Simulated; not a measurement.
Consider this structure.

```
Pt
1.0
     2.76067    0.00000    0.00000
    -1.38033    2.39081    0.00000
     0.00000    0.00000    4.79213
Pt
2
Direct
  0.66667 0.33333 0.75000
  0.33333 0.66667 0.25000
```

### Say what kind of structure these coordinates give.

The element is platinum. It belongs to space group P6_3/mmc (No. 194) and has a primitive hexagonal lattice. Its structure type: hexagonal close-packed (Mg type). The cell holds two atoms. About every Pt there are twelve Pt in an anticuboctahedral arrangement at 2.76 to 2.88 Å. The bonds build a three-dimensional framework.

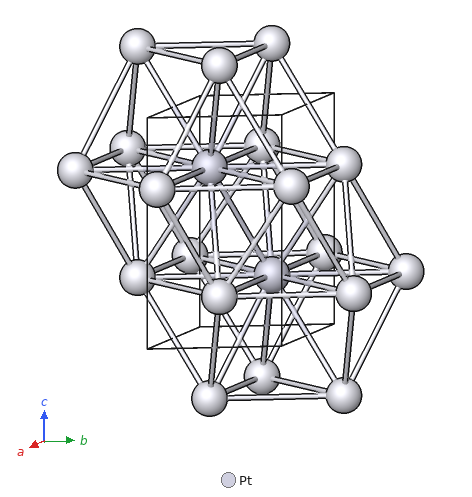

Drawn in the ball-and-stick manner and seen slightly off an axis. The edges of the conventional unit cell are marked. Periodic images bonded to atoms of the box are shown as well, in fainter colours. Colours: platinum light grey.

The initial geometry was a structure listed in the Materials Project. Earlier steps of the study, as a rule a relaxation of our own, may have changed the cell and positions, so they can lie some per cent off the listed ones. A calculation with the program used it as input.

At this level of theory the run's own cell isn't at rest (stretched, at -7 GPa), so its distances can differ from those at equilibrium, the more so the softer the solid.

Run time: a run of the r2SCAN single point behind this (2 atoms in its input) took 2.1 s of wall time on one thread of Arm Neoverse V2, with a peak memory of 0.35 GiB. The command was `dft run input.yaml --threads 1 --pin off --max-ram 2560MiB --backend cpu --events-out ev --progress --plain --runs-dir out`. The host was shared, and the program was a development build.
